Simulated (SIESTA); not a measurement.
# TiCo (P1) in SIESTA: convergence with EnergyShift

Aim: find how far EnergyShift must go before the results for TiCo settle, at LDA. This setting moves, with any that are tied to it; all else stays.

Program: SIESTA 5.4.2. These are calculated values, not measurements. Logs are shortened: lines on timing, memory, paths and dates and some standing lists are left out, and cuts for length are marked.

### 1 The cell of the first run

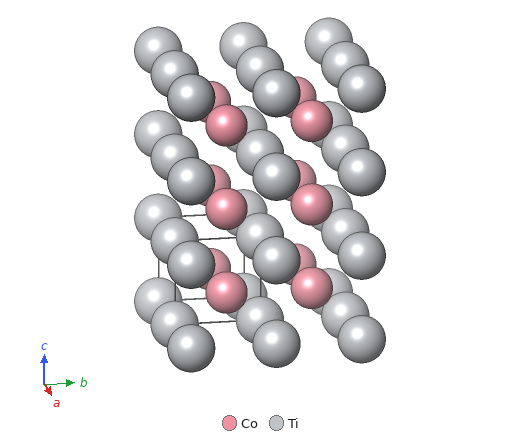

The structure, seen slightly off an axis (cobalt pink, titanium light grey).

The cell comes from a database or a generator and needn't be the stable form of this composition.

The cell isn't the ideal one: atoms moved at random, drawn with an rms of 0.05 Å.

### 2 With EnergyShift 0.05

Input file run.py:

```python
from ase import Atoms
from ase.calculators.siesta import Siesta
from ase.units import Ry, GPa

atoms = Atoms(
    ['Co', 'Ti'],
    cell=[
        [2.98611099, 0.0, 0.0],
        [0.0, 2.98611099, 0.0],
        [0.0, 0.0, 2.98611099],
    ],
    scaled_positions=[
        [0.505521, 0.502271, 0.496601],
        [0.004793, -0.008548, -0.003604],
    ],
    pbc=True,
)

fdf = {
    'SCFMustConverge': False,
    'DM.InitSpin': ['  1   2.000', '  2   1.000'],
    'OccupationFunction': 'FD',
    'ElectronicTemperature': '0.05 eV',
    'MaxSCFIterations': '200',
    'SCF.Mixer.Method': 'Pulay',
    'SCF.Mixer.Weight': '0.1',
    'SCF.Mixer.History': '10',
    'SCF.DM.Tolerance': '5.0e-05',
    'SCF.H.Tolerance': '1.0e-03 eV',
    'WriteForces': 'true',
    'Charge.Mulliken': 'end',
    'PAO.Basis': ['Co.1 5', 'n=3 0 2', '  1.977 0.000', 'n=4 0 2', '  5.068 0.000', 'n=3 1 2', '  2.152 0.000', 'n=4 1 1', '  5.068', 'n=3 2 2', '  2.997 0.000', 'Ti.2 5', 'n=3 0 2', '  2.432 0.000', 'n=4 0 2', '  6.020 0.000', 'n=3 1 2', '  2.673 0.000', 'n=4 1 1', '  6.020', 'n=3 2 2', '  3.874 0.000'],
}
calc = Siesta(
    label="TiCo",
    command="siesta < PREFIX.fdf > PREFIX.out",
    pseudo_path="pseudos",
    pseudo_qualifier="",
    xc=('LDA', 'PW92'),
    basis_set="DZP",
    mesh_cutoff=800 * Ry,
    energy_shift=0.05 * Ry,
    kpts=[5, 5, 5],
    spin="collinear",
    fdf_arguments=fdf,
)
atoms.calc = calc

print(f"energy = {atoms.get_potential_energy():.6f} eV")
free = atoms.get_potential_energy(force_consistent=True)
print(f"free energy = {free:.6f} eV")
print("forces (eV/A):")
print(atoms.get_forces(apply_constraint=False).round(6))
print("stress (GPa, Voigt order, tension positive):", (atoms.get_stress() / GPa).round(4))
```

Potentials or basis: PseudoDojo 0.4 standard (LDA files), DZP (energy shift 0.05 Ry; two zetas on semicore shells).

Run with:

```
$ python run.py
```

Wall time 32 s (1 thread of Arm Neoverse V1, shared host); peak memory 0.21 GiB.

It converged, with:

```yaml
Free_energy: -5765.6820 eV
Pressure: -30.7 GPa
Largest_force: 0.114 eV/Å
Band_gap_on_the_k_mesh: none (metal or under the smearing width)
Net_moment: 1.00 μB per cell
Site_moments: Co +1.24; Ti -0.24 μB
```

### 3 With EnergyShift 0.03

Edit run.py of step 2 so:

```diff
@@ -31,3 +31,3 @@
     'Charge.Mulliken': 'end',
-    'PAO.Basis': ['Co.1 5', 'n=3 0 2', '  1.977 0.000', 'n=4 0 2', '  5.068 0.000', 'n=3 1 2', '  2.152 0.000', 'n=4 1 1', '  5.068', 'n=3 2 2', '  2.997 0.000', 'Ti.2 5', 'n=3 0 2', '  2.432 0.000', 'n=4 0 2', '  6.020 0.000', 'n=3 1 2', '  2.673 0.000', 'n=4 1 1', '  6.020', 'n=3 2 2', '  3.874 0.000'],
+    'PAO.Basis': ['Co.1 5', 'n=3 0 2', '  2.079 0.000', 'n=4 0 2', '  5.468 0.000', 'n=3 1 2', '  2.276 0.000', 'n=4 1 1', '  5.468', 'n=3 2 2', '  3.280 0.000', 'Ti.2 5', 'n=3 0 2', '  2.568 0.000', 'n=4 0 2', '  6.510 0.000', 'n=3 1 2', '  2.839 0.000', 'n=4 1 1', '  6.510', 'n=3 2 2', '  4.282 0.000'],
 }
@@ -41,3 +41,3 @@
     mesh_cutoff=800 * Ry,
-    energy_shift=0.05 * Ry,
+    energy_shift=0.03 * Ry,
     kpts=[5, 5, 5],
```

Potentials or basis: PseudoDojo 0.4 standard (LDA files), DZP (energy shift 0.03 Ry; two zetas on semicore shells).

Run with:

```
$ python run.py
```

Run time: 48 s. Hardware: 1 thread of Arm Neoverse V1, shared host; peak memory 0.23 GiB.

It converged, with:

```
Free energy            : -5769.4106 eV
Pressure               : -22.9 GPa
Largest force          : 0.057 eV/Å
Band gap on the k mesh : none (metal or under the smearing width)
Net moment             : 0.93 μB per cell
Site moments           : Co +1.04; Ti -0.11 μB
```

### 4 With EnergyShift 0.02

Edit run.py of step 3 so:

```diff
@@ -31,3 +31,3 @@
     'Charge.Mulliken': 'end',
-    'PAO.Basis': ['Co.1 5', 'n=3 0 2', '  2.079 0.000', 'n=4 0 2', '  5.468 0.000', 'n=3 1 2', '  2.276 0.000', 'n=4 1 1', '  5.468', 'n=3 2 2', '  3.280 0.000', 'Ti.2 5', 'n=3 0 2', '  2.568 0.000', 'n=4 0 2', '  6.510 0.000', 'n=3 1 2', '  2.839 0.000', 'n=4 1 1', '  6.510', 'n=3 2 2', '  4.282 0.000'],
+    'PAO.Basis': ['Co.1 5', 'n=3 0 2', '  2.160 0.000', 'n=4 0 2', '  5.796 0.000', 'n=3 1 2', '  2.374 0.000', 'n=4 1 1', '  5.796', 'n=3 2 2', '  3.511 0.000', 'Ti.2 5', 'n=3 0 2', '  2.673 0.000', 'n=4 0 2', '  6.899 0.000', 'n=3 1 2', '  2.973 0.000', 'n=4 1 1', '  6.899', 'n=3 2 2', '  4.621 0.000'],
 }
@@ -41,3 +41,3 @@
     mesh_cutoff=800 * Ry,
-    energy_shift=0.03 * Ry,
+    energy_shift=0.02 * Ry,
     kpts=[5, 5, 5],
```

Potentials or basis: PseudoDojo 0.4 standard (LDA files), DZP (energy shift 0.02 Ry; two zetas on semicore shells).

Run with:

```
$ python run.py
```

It took 54 s on 1 thread of Arm Neoverse V1, shared host; peak memory 0.25 GiB.

It converged, with:

```
Free energy            : -5771.1885 eV
Pressure               : -20.4 GPa
Largest force          : 0.054 eV/Å
Band gap on the k mesh : none (metal or under the smearing width)
Net moment             : 0.89 μB per cell
Site moments           : Co +0.94; Ti -0.04 μB
```

### 5 With EnergyShift 0.01

Edit run.py of step 4 so:

```diff
@@ -31,3 +31,3 @@
     'Charge.Mulliken': 'end',
-    'PAO.Basis': ['Co.1 5', 'n=3 0 2', '  2.160 0.000', 'n=4 0 2', '  5.796 0.000', 'n=3 1 2', '  2.374 0.000', 'n=4 1 1', '  5.796', 'n=3 2 2', '  3.511 0.000', 'Ti.2 5', 'n=3 0 2', '  2.673 0.000', 'n=4 0 2', '  6.899 0.000', 'n=3 1 2', '  2.973 0.000', 'n=4 1 1', '  6.899', 'n=3 2 2', '  4.621 0.000'],
+    'PAO.Basis': ['Co.1 5', 'n=3 0 2', '  2.299 0.000', 'n=4 0 2', '  6.342 0.000', 'n=3 1 2', '  2.542 0.000', 'n=4 1 1', '  6.342', 'n=3 2 2', '  3.921 0.000', 'Ti.2 5', 'n=3 0 2', '  2.850 0.000', 'n=4 0 2', '  7.565 0.000', 'n=3 1 2', '  3.195 0.000', 'n=4 1 1', '  7.565', 'n=3 2 2', '  5.201 0.000'],
 }
@@ -41,3 +41,3 @@
     mesh_cutoff=800 * Ry,
-    energy_shift=0.02 * Ry,
+    energy_shift=0.01 * Ry,
     kpts=[5, 5, 5],
```

Potentials or basis: PseudoDojo 0.4 standard (LDA files), DZP (energy shift 0.01 Ry; two zetas on semicore shells).

Run with:

```
$ python run.py
```

It took 78 s on 1 thread of Arm Neoverse V1, shared host; peak memory 0.27 GiB.

Results (log left out):

| Property | Result |
| --- | --- |
| Free energy | -5772.8213 eV |
| Pressure | -17.9 GPa |
| Largest force | 0.104 eV/Å |
| Band gap on the k mesh | none (metal or under the smearing width) |
| Net moment | 0.88 μB per cell |
| Site moments | Co +0.86; Ti +0.02 μB |

### 6 With EnergyShift 0.005

Edit run.py of step 5 so:

```diff
@@ -31,3 +31,3 @@
     'Charge.Mulliken': 'end',
-    'PAO.Basis': ['Co.1 5', 'n=3 0 2', '  2.299 0.000', 'n=4 0 2', '  6.342 0.000', 'n=3 1 2', '  2.542 0.000', 'n=4 1 1', '  6.342', 'n=3 2 2', '  3.921 0.000', 'Ti.2 5', 'n=3 0 2', '  2.850 0.000', 'n=4 0 2', '  7.565 0.000', 'n=3 1 2', '  3.195 0.000', 'n=4 1 1', '  7.565', 'n=3 2 2', '  5.201 0.000'],
+    'PAO.Basis': ['Co.1 5', 'n=3 0 2', '  2.432 0.000', 'n=4 0 2', '  6.885 0.000', 'n=3 1 2', '  2.705 0.000', 'n=4 1 1', '  6.885', 'n=3 2 2', '  4.334 0.000', 'Ti.2 5', 'n=3 0 2', '  3.027 0.000', 'n=4 0 2', '  8.212 0.000', 'n=3 1 2', '  3.414 0.000', 'n=4 1 1', '  8.212', 'n=3 2 2', '  5.796 0.000'],
 }
@@ -41,3 +41,3 @@
     mesh_cutoff=800 * Ry,
-    energy_shift=0.01 * Ry,
+    energy_shift=0.005 * Ry,
     kpts=[5, 5, 5],
```

Potentials or basis: PseudoDojo 0.4 standard (LDA files), DZP (energy shift 0.005 Ry; two zetas on semicore shells).

Run with:

```
$ python run.py
```

It took 2.1 min on 1 thread of Arm Neoverse V1, shared host; peak memory 0.31 GiB.

Results (log left out):

```yaml
Free_energy: -5773.5866 eV
Pressure: -15.1 GPa
Largest_force: 0.122 eV/Å
Band_gap_on_the_k_mesh: none (metal or under the smearing width)
Net_moment: 0.87 μB per cell
Site_moments: Co +0.83; Ti +0.04 μB
```

### 7 With EnergyShift 0.003

Edit run.py of step 6 so:

```diff
@@ -31,3 +31,3 @@
     'Charge.Mulliken': 'end',
-    'PAO.Basis': ['Co.1 5', 'n=3 0 2', '  2.432 0.000', 'n=4 0 2', '  6.885 0.000', 'n=3 1 2', '  2.705 0.000', 'n=4 1 1', '  6.885', 'n=3 2 2', '  4.334 0.000', 'Ti.2 5', 'n=3 0 2', '  3.027 0.000', 'n=4 0 2', '  8.212 0.000', 'n=3 1 2', '  3.414 0.000', 'n=4 1 1', '  8.212', 'n=3 2 2', '  5.796 0.000'],
+    'PAO.Basis': ['Co.1 5', 'n=3 0 2', '  2.532 0.000', 'n=4 0 2', '  7.282 0.000', 'n=3 1 2', '  2.827 0.000', 'n=4 1 1', '  7.282', 'n=3 2 2', '  4.640 0.000', 'Ti.2 5', 'n=3 0 2', '  3.157 0.000', 'n=4 0 2', '  8.686 0.000', 'n=3 1 2', '  3.575 0.000', 'n=4 1 1', '  8.686', 'n=3 2 2', '  6.229 0.000'],
 }
@@ -41,3 +41,3 @@
     mesh_cutoff=800 * Ry,
-    energy_shift=0.005 * Ry,
+    energy_shift=0.003 * Ry,
     kpts=[5, 5, 5],
```

Potentials or basis: PseudoDojo 0.4 standard (LDA files), DZP (energy shift 0.003 Ry; two zetas on semicore shells).

Run with:

```
$ python run.py
```

It took 2.7 min on 1 thread of Arm Neoverse V1, shared host; peak memory 0.34 GiB.

The run converged. Its results:

| Property | Result |
| --- | --- |
| Free energy | -5773.8649 eV |
| Pressure | -14.5 GPa |
| Largest force | 0.119 eV/Å |
| Band gap on the k mesh | none (metal or under the smearing width) |
| Net moment | 0.86 μB per cell |
| Site moments | Co +0.81; Ti +0.05 μB |

### 8 With EnergyShift 0.002

Edit run.py of step 7 so:

```diff
@@ -31,3 +31,3 @@
     'Charge.Mulliken': 'end',
-    'PAO.Basis': ['Co.1 5', 'n=3 0 2', '  2.532 0.000', 'n=4 0 2', '  7.282 0.000', 'n=3 1 2', '  2.827 0.000', 'n=4 1 1', '  7.282', 'n=3 2 2', '  4.640 0.000', 'Ti.2 5', 'n=3 0 2', '  3.157 0.000', 'n=4 0 2', '  8.686 0.000', 'n=3 1 2', '  3.575 0.000', 'n=4 1 1', '  8.686', 'n=3 2 2', '  6.229 0.000'],
+    'PAO.Basis': ['Co.1 5', 'n=3 0 2', '  2.609 0.000', 'n=4 0 2', '  7.595 0.000', 'n=3 1 2', '  2.925 0.000', 'n=4 1 1', '  7.595', 'n=3 2 2', '  4.888 0.000', 'Ti.2 5', 'n=3 0 2', '  3.260 0.000', 'n=4 0 2', '  9.059 0.000', 'n=3 1 2', '  3.707 0.000', 'n=4 1 1', '  9.059', 'n=3 2 2', '  6.575 0.000'],
 }
@@ -41,3 +41,3 @@
     mesh_cutoff=800 * Ry,
-    energy_shift=0.003 * Ry,
+    energy_shift=0.002 * Ry,
     kpts=[5, 5, 5],
```

Potentials or basis: PseudoDojo 0.4 standard (LDA files), DZP (energy shift 0.002 Ry; two zetas on semicore shells).

Run with:

```
$ python run.py
```

Wall time 3.2 min (1 thread of Arm Neoverse V1, shared host); peak memory 0.36 GiB.

The run converged. Its results:

* Free energy: -5774.0049 eV
* Pressure: -13.9 GPa
* Largest force: 0.120 eV/Å
* Band gap on the k mesh: none (metal or under the smearing width)
* Net moment: 0.86 μB per cell
* Site moments: Co +0.81; Ti +0.05 μB

[end of part 1 of 2]
